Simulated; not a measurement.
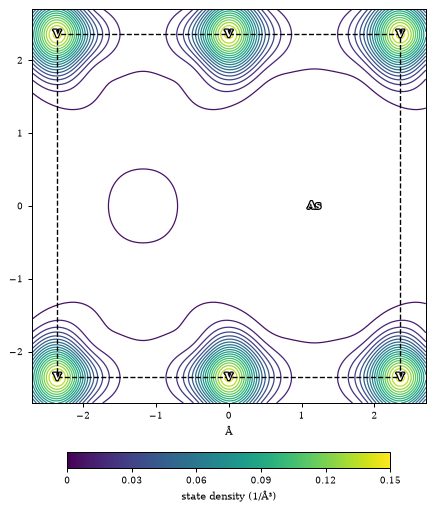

Figure 1: V₃As. Density of the Kohn–Sham states from −1.2 to 0.0 eV about the Fermi level (the filled states just under the Fermi level), scaled to one electron a cell: a map on the (010) plane of the conventional cell.

Space group Pm-3n; the calculation finds a residual pressure of about −5 GPa at this fixed cell; computed without spin polarisation. The cell comes from a database of computed structures, not from a measurement.

These are results of an electronic-structure code, DFT PBEsol, scalar-relativistic, plane waves, PAW, not measurements.

Core electrons are frozen (PAW), so the fields are smoothed inside the atomic spheres.

The calculation's input:

```
crystal:
  lattice:
    - [4.71085568, 0.0, 0.0]
    - [0.0, 4.71085568, 0.0]
    - [0.0, 0.0, 4.71085568]
  atoms:
    - { symbol: V, position: [0.5, 0.25, 0.0] }
    - { symbol: V, position: [0.5, 0.75, 0.0] }
    - { symbol: V, position: [0.25, 0.0, 0.5] }
    - { symbol: V, position: [0.75, 0.0, 0.5] }
    - { symbol: V, position: [0.0, 0.5, 0.25] }
    - { symbol: V, position: [0.0, 0.5, 0.75] }
    - { symbol: As, position: [0.5, 0.5, 0.5] }
    - { symbol: As, position: [0.0, 0.0, 0.0] }
basis:
  ecutwfc: 420
  fft_grid_basis: typed
kpoints:
  mp_grid: { grid: [8, 8, 8] }
hamiltonian:
  xc: pbesol
  pseudopotentials: { kind: paw }
scf:
  occupations: { method: gaussian, width: 0.05 }
  n_extra_bands: 8
output:
  forces: true
  stress: false
  eigenvalues: true
  bader: false
  write_density: false
  volumetric_format: npy
  band_densities:
    - { e_range: [-0.25, 0.25] }
    - { e_range: [-1.2, 0.0] }
    - { e_range: [0.0, 1.2] }
    - { e_range: [-6.53, -3.44] }
    - { e_range: [-13.0, -11.61] }
  dos:
    e_range: [-30, 8]
    de: 0.02
    method: { smearing: { sigma: 0.03, scheme: gaussian } }
    projected: { site_lists: { As: [As], V: [V] } }
checkpoint:
  read: start.run
  write: ck
  compress: false
  write_wavefunctions: false
  write_every: 100000
```

Launched as:

```sh
dft run input.yaml --threads 2 --pin off --max-ram 4096MiB --backend cpu --events-out ev --progress --plain --runs-dir out
```

The picture shows the conventional cell (a = 4.71 Å, b = 4.71 Å, c = 4.71 Å, α = 90.00°, β = 90.00°, γ = 90.00°).

Which atoms and orbitals make up these states?

Projected on a minimal set of atomic orbitals (Löwdin), they are V 3d (90 %).
In space (atomic cells sized by Bader volumes) the density divides as V about 90 % and As about 10 %.

Of two timed runs behind this (inputs of 8 atoms), the shorter took 20 s of wall time and the longer 54 s, on 2 threads of Arm Neoverse N1. The hosts were shared with other jobs. The program was a development build.
